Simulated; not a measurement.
# A point defect in GaAs: what the electrons do

Supercell: a = 9.55 Å, b = 9.55 Å, c = 13.67 Å, α = 109.40°, β = 109.40°, γ = 92.81°.

Method: DFT PBE, scalar-relativistic, plane waves, PAW.

Core electrons are frozen (PAW), so the maps are meaningful between the atoms, not at the nuclei.

### 1. The defect

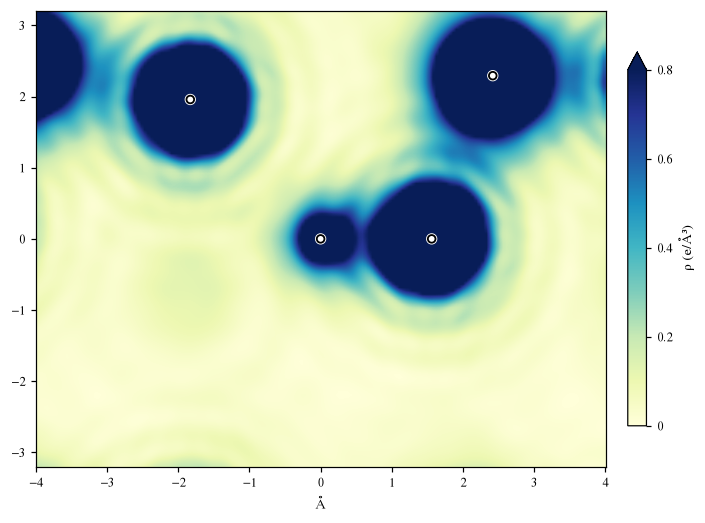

A point defect in GaAs, in a 48-site supercell (relaxed): valence pseudo-density, on a plane through the defect site (centre) and two of its neighbours; periodic copies of the defect may show near the edges. Circles mark nuclei.

Host space group P6_3mc; k mesh 2×2×2, Gaussian smearing of 0.05 eV; spin-polarised. The host cell comes from a database of computed structures, not from a measurement. The defect started at one place with small seeded moments; other sites and spin states weren't tried.

Which defect is it: interstitial Li, H on an arsenic site or interstitial H?

Answer. H on an arsenic site: the site holds an atom whose density differs from that of its host twins. Counted by group (filled d shells left out), the cell holds 4 valence electrons fewer than the perfect one, and no moment.

### 2. States near the Fermi level

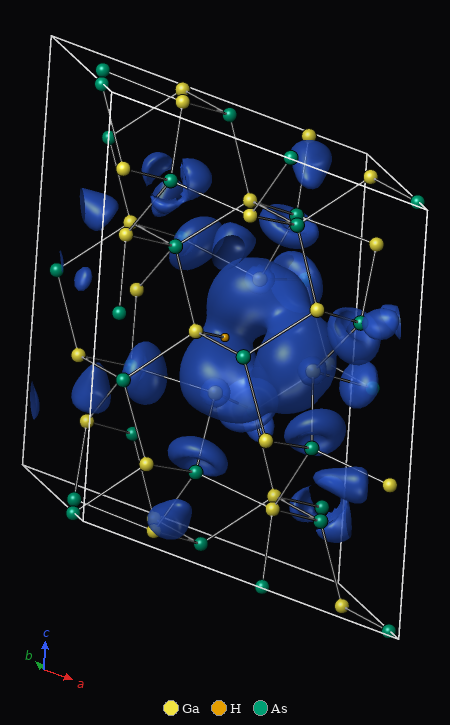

H on an arsenic site in GaAs (48-site supercell, relaxed). Density of the Kohn–Sham states between +0.09 and +0.70 eV from the Fermi level (set midway between the highest filled and lowest empty level), scaled to one electron: blue surface at 0.004 1/Å³, in the supercell (defect at the centre) seen slightly off an axis.

Is this a localised defect state, and where does it sit?

Answer. The summed density of these states is spread over much of the cell: under 10 % lies on the two atoms within 1.9 Å of the site, out of 48. The largest shares are on three Ga atoms 2.7 Å from the site (30 % together).
Shares are sums over atomic cells sized by the Bader volumes.
Semilocal functionals tend to spread such a state over equivalent atoms; it may sit on fewer of them in truth.
Projected on a minimal set of atomic orbitals, a measure other than the cells, its character is Ga 4p (30 %), As 4p (30 %) and Ga 4s (30 %).
The window holds 3.2 one-electron states a cell.
The perfect supercell's gap on this k mesh is 0.5 eV (semilocal functionals narrow gaps, and a coarse mesh can miss the band edges).

### 3. Changing the charge

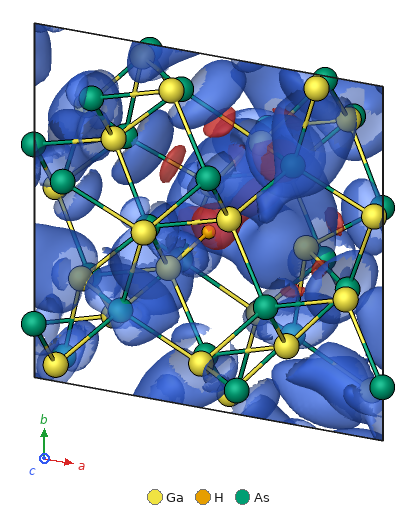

H on an arsenic site in GaAs (48-site supercell, charge −1 at the neutral defect's positions). Change of density from the neutral defect, for each electron added, positive where density is gained: blue surfaces at +0.002 and red ones at −0.002 1/Å³, in the supercell (defect at the centre) seen along the c axis (the regions close to the nuclei are left out). Cores are masked to 0.8 Å (Ga), 0.4 Å (H) and 0.8 Å (As).

Host space group P6_3mc; k mesh 2×2×2, Gaussian smearing of 0.05 eV; spin-polarised; the charge is compensated by a uniform background, with no correction for the cell's size. The H atom has relaxed 1.0 Å away from where it was put; distances are from its end position. The host cell comes from a database of computed structures, not from a measurement. The defect started at one place with small seeded moments; other sites and spin states weren't tried.

Does the defect hold the charge?

Answer. The map is the change of the whole density, so it holds the host's screening as well as the carrier: about 10 % of it stands above the even share that like atoms far from the site hold, and under 10 % lies on the two atoms within 1.9 Å of the site, out of 48.
- Shares are sums over atomic cells sized by the Bader volumes.
- Neither charge state keeps a moment in this calculation; in the one with an odd electron count both spins share partly filled bands, which isn't shown to be the ground state.
- The charged cell has no gap at its Fermi level and the moment changes by less than the charge: the charge is exchanged largely with partly filled bands or levels, so in this small cell it isn't a clean charge state of the defect, whatever the isolated defect does.

Run times: 5 timed runs behind this (inputs of 48 atoms) took 21 s to 11 min of wall time each (median 4.2 min), on 8 threads of Intel Xeon Platinum 8259CL (Skylake/Cascade Lake). Launch command: `dft run input.yaml --threads 8 --pin off --max-ram 16384MiB --backend cpu --events-out ev --progress --plain --runs-dir out`. The machines were shared with other jobs. The program was a development build.
